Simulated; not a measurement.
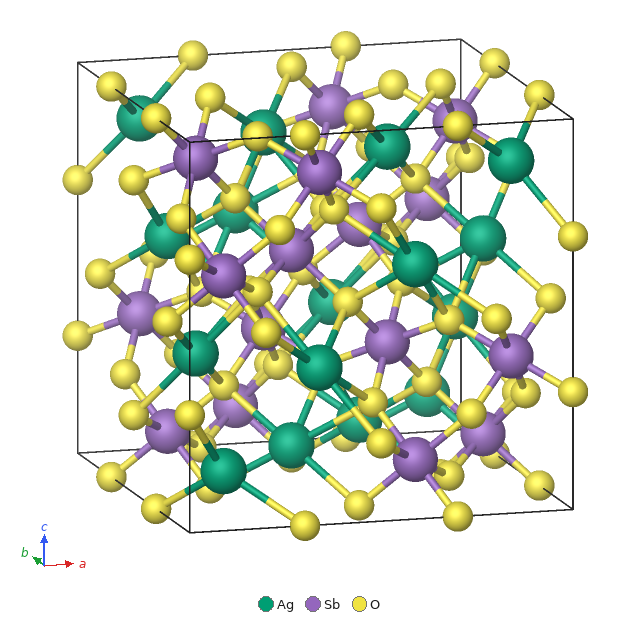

The crystal in a ball-and-stick representation, seen slightly off an axis. The wireframe shows the conventional unit cell.

AgSbO3, space group Fd-3m (No. 227), a = 10.285 Å, b = 10.285 Å, c = 10.285 Å, α = 90.00°, β = 90.00°, γ = 90.00°. The structure comes from a structure listed in the Materials Project. Earlier steps of the study may have refined or changed the cell and positions. A calculation with the program used it as input.

This one geometry was computed with an electronic-structure code (DFT, plane waves, PAW) at five levels of theory: PBE with spin-orbit coupling, HSE06, PBE, r2SCAN and PBE0. It was relaxed beforehand with r2SCAN.

Question: Which level gives the highest pressure at this volume, and what does that say about its equilibrium volume?

Answer: Highest: PBE with spin-orbit coupling (6.6 GPa) and PBE (6.7 GPa), which points to the largest equilibrium volume. Lowest, with the smallest volume: HSE06 (-0.2 GPa), r2SCAN (0.0 GPa) and PBE0 (-0.4 GPa). Levels within 0.5 GPa of each other can't be told apart.

Question: How does the band gap change with the level of theory?

Answer: PBE with spin-orbit coupling: a gap of 0.30 eV, direct; PBE: a gap of 0.42 eV, direct; r2SCAN: a gap of 0.95 eV, direct; HSE06: a gap of 2.11 eV, indirect; PBE0: a gap of 2.82 eV, indirect.

Question: Collect the results in a table.

Answer:
| level | cutoff (eV) | k-mesh of the run's cell | gap (eV) | pressure (GPa) |
| --- | --- | --- | --- | --- |
| PBE with spin-orbit coupling | 420 | 4×4×4 | 0.30 | 6.6 |
| HSE06 | 420 | 4×4×4 | 2.11 | -0.2 |
| PBE | 420 | 4×4×4 | 0.42 | 6.7 |
| r2SCAN | 500 | 4×4×4 | 0.95 | 0.0 |
| PBE0 | 420 | 4×4×4 | 2.82 | -0.4 |

Gaps are taken on the k-mesh or band path of each run.

Run times: 5 timed runs behind this (inputs of 20 atoms) took 19 s to 4.6 min of wall time each (median 23 s), on one NVIDIA H100 GPU, with 2 threads of AMD EPYC 7R13 (Zen 3). Of these: r2SCAN single point, 19 s; PBE band structure, 23 s; HSE06 single point, 4.3 min; PBE0 single point, 4.6 min. This isn't a like-for-like benchmark. The hosts were shared, and the program was a development build.
